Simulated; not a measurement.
**CaCd26Te27 (cell with a defect): density, localisation and related maps**

The calculation's input:

```
crystal:
  lattice:
    - [0.0, -9.930060726, -9.930060726]
    - [-9.930060726, -9.930060726, 0.0]
    - [-9.930060726, 0.0, -9.930060726]
  atoms:
    - { symbol: Ca, position: [0.6666666667, 0.6666666667, 0.6666666667] }
    - { symbol: Cd, position: [0.6666666667, 0.3333333333, 0.6666666667] }
    - { symbol: Cd, position: [0.6666666667, 0.0, 0.6666666667] }
    - { symbol: Cd, position: [0.6666666667, 0.6666666667, 0.3333333333] }
    - { symbol: Cd, position: [0.6666666667, 0.3333333333, 0.3333333333] }
    - { symbol: Cd, position: [0.6666666667, 0.0, 0.3333333333] }
    - { symbol: Cd, position: [0.6666666667, 0.6666666667, 0.0] }
    - { symbol: Cd, position: [0.6666666667, 0.3333333333, 0.0] }
    - { symbol: Cd, position: [0.6666666667, 0.0, 0.0] }
    - { symbol: Cd, position: [0.3333333333, 0.6666666667, 0.6666666667] }
    - { symbol: Cd, position: [0.3333333333, 0.3333333333, 0.6666666667] }
    - { symbol: Cd, position: [0.3333333333, 0.0, 0.6666666667] }
    - { symbol: Cd, position: [0.3333333333, 0.6666666667, 0.3333333333] }
    - { symbol: Cd, position: [0.3333333333, 0.3333333333, 0.3333333333] }
    - { symbol: Cd, position: [0.3333333333, 0.0, 0.3333333333] }
    - { symbol: Cd, position: [0.3333333333, 0.6666666667, 0.0] }
    - { symbol: Cd, position: [0.3333333333, 0.3333333333, 0.0] }
    - { symbol: Cd, position: [0.3333333333, 0.0, 0.0] }
    - { symbol: Cd, position: [0.0, 0.6666666667, 0.6666666667] }
    - { symbol: Cd, position: [0.0, 0.3333333333, 0.6666666667] }
    - { symbol: Cd, position: [0.0, 0.0, 0.6666666667] }
    - { symbol: Cd, position: [0.0, 0.6666666667, 0.3333333333] }
    - { symbol: Cd, position: [0.0, 0.3333333333, 0.3333333333] }
    - { symbol: Cd, position: [0.0, 0.0, 0.3333333333] }
    - { symbol: Cd, position: [0.0, 0.6666666667, 0.0] }
    - { symbol: Cd, position: [0.0, 0.3333333333, 0.0] }
    - { symbol: Cd, position: [0.0, 0.0, 0.0] }
    - { symbol: Te, position: [0.5833333333, 0.5833333333, 0.5833333333] }
    - { symbol: Te, position: [0.5833333333, 0.25, 0.5833333333] }
    - { symbol: Te, position: [0.5833333333, 0.9166666667, 0.5833333333] }
    - { symbol: Te, position: [0.5833333333, 0.5833333333, 0.25] }
    - { symbol: Te, position: [0.5833333333, 0.25, 0.25] }
    - { symbol: Te, position: [0.5833333333, 0.9166666667, 0.25] }
    - { symbol: Te, position: [0.5833333333, 0.5833333333, 0.9166666667] }
    - { symbol: Te, position: [0.5833333333, 0.25, 0.9166666667] }
    - { symbol: Te, position: [0.5833333333, 0.9166666667, 0.9166666667] }
    - { symbol: Te, position: [0.25, 0.5833333333, 0.5833333333] }
    - { symbol: Te, position: [0.25, 0.25, 0.5833333333] }
    - { symbol: Te, position: [0.25, 0.9166666667, 0.5833333333] }
    - { symbol: Te, position: [0.25, 0.5833333333, 0.25] }
    - { symbol: Te, position: [0.25, 0.25, 0.25] }
    - { symbol: Te, position: [0.25, 0.9166666667, 0.25] }
    - { symbol: Te, position: [0.25, 0.5833333333, 0.9166666667] }
    - { symbol: Te, position: [0.25, 0.25, 0.9166666667] }
    - { symbol: Te, position: [0.25, 0.9166666667, 0.9166666667] }
    - { symbol: Te, position: [0.9166666667, 0.5833333333, 0.5833333333] }
    - { symbol: Te, position: [0.9166666667, 0.25, 0.5833333333] }
    - { symbol: Te, position: [0.9166666667, 0.9166666667, 0.5833333333] }
    - { symbol: Te, position: [0.9166666667, 0.5833333333, 0.25] }
    - { symbol: Te, position: [0.9166666667, 0.25, 0.25] }
    - { symbol: Te, position: [0.9166666667, 0.9166666667, 0.25] }
    - { symbol: Te, position: [0.9166666667, 0.5833333333, 0.9166666667] }
    - { symbol: Te, position: [0.9166666667, 0.25, 0.9166666667] }
    - { symbol: Te, position: [0.9166666667, 0.9166666667, 0.9166666667] }
  host:
    lattice:
      - [0.0, 3.310020242, 3.310020242]
      - [3.310020242, 0.0, 3.310020242]
      - [3.310020242, 3.310020242, 0.0]
    atoms:
      - { symbol: Cd, position: [0.0, 0.0, 0.0] }
      - { symbol: Te, position: [0.25, 0.25, 0.25] }
basis:
  ecutwfc: 420
  xc_grid: 2
kpoints:
  mp_grid: { grid: [2, 2, 2], shift: [0.0, 0.0, 0.0] }
hamiltonian:
  xc: pbe
scf:
  occupations: { method: gaussian, width: 0.02 }
output:
  forces: true
  stress: false
  eigenvalues: true
  charged_corrections: { defect_position: [0.66666667, 0.66666667, 0.66666667] }
  write_density: true
  write_potential: true
  elf: true
  volumetric_format: npy
relax:
  adjacent_minimum: "off"
  f_tol: 0.03
  max_steps: 40
```

Command:

```sh
dft run input.yaml --threads 8 --pin off --max-ram 16384MiB --backend cpu --events-out ev --progress --plain --runs-dir out
```

The fields are those of the run's last geometry, not of the input's.

These are results of DFT PBE, scalar-relativistic, plane waves, PAW, not measurements.

The density is the valence pseudo-density of a PAW calculation; it isn't the true density close to the nuclei.

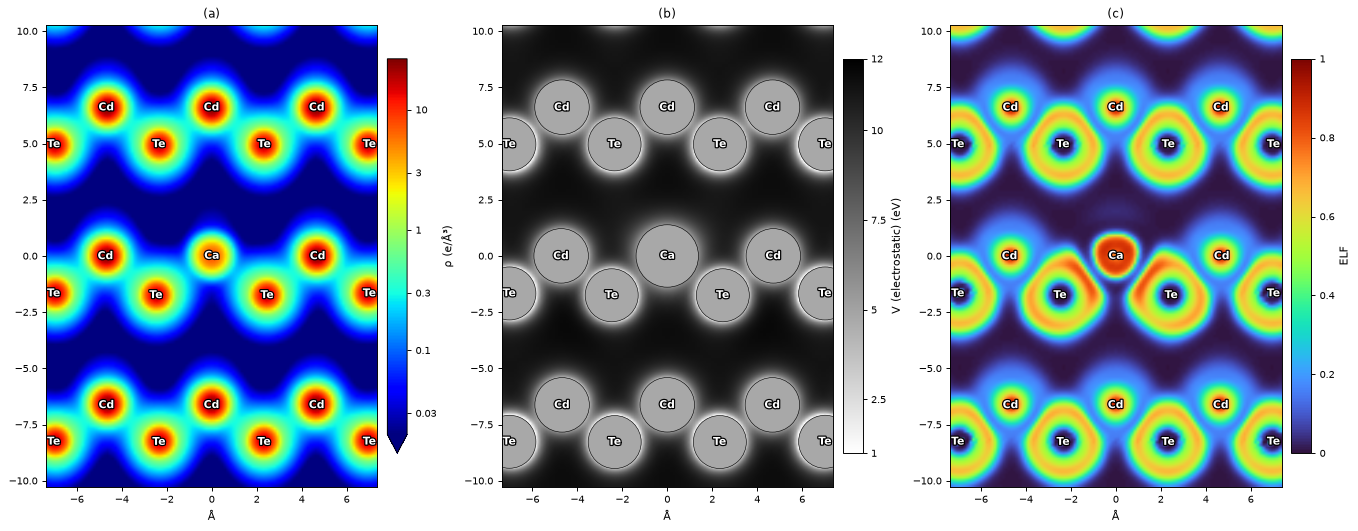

Figure 1. (a) valence electron density; (b) electrostatic potential energy of an electron; (c) electron localisation function on the (011̄) plane of the calculation cell. Grey discs cover the atomic cores in the potential map.

**Interpret the plot.**

- The section cuts through Ca, Cd and Te sites.
- Cd–Te (2.86 Å): ρ at the midpoint is about 0.32 e/Å³; the ELF is about 0.50 at the midpoint and 0.15 at its lowest between the atoms.
- Ca–Te (3.03 Å): the density is about 0.24 e/Å³ at the midpoint, with its minimum of 0.2 e/Å³ about 1.3 Å from Ca; the ELF peaks at about 0.80 in the valence shell of Te, 1.3 Å from its nucleus, and is about 0.65 at the midpoint.
- Between the atoms the lowest density in this plane is 0.006 e/Å³.
- The features right at Ca and Cd lie inside the PAW spheres, where the map follows smoothed inner orbitals and isn't to be read closely.
- Outside the cores the potential energy rises away from the atoms and is highest about 2.5 Å from the nearest atoms; its zero is arbitrary.

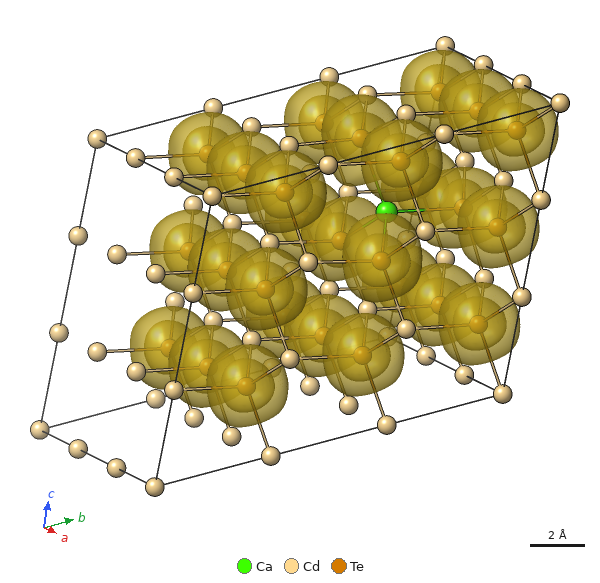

Figure 2. Isosurface of the ELF at 0.55 (yellow), seen slightly off an axis. Only the valence region is drawn (cores and ρ < 0.01 e/Å³ removed). Sticks mark near contacts.

**Where are the electrons localised?**

The ELF exceeds this value in 27 regions wrapped around Te (the valence shell of each), counted in one cell of 54 atoms. Any copies at cell faces, edges or corners count once.


Cd–Te (2.84 Å): the ELF is about 0.50 at the midpoint and 0.15 at its lowest between the atoms.

**Does the calculation make it a metal, or give it a gap?**

It is gapped, with a Kohn–Sham gap of 0.67 eV at the computed k-points, an upper bound to the gap of this method.

Cost: the PBE relaxation behind this (54 atoms in its input) took 3.8 min of wall time on 8 threads of Arm Neoverse V2, with a peak memory of 12 GiB. The machine was shared, and the program was a development build.
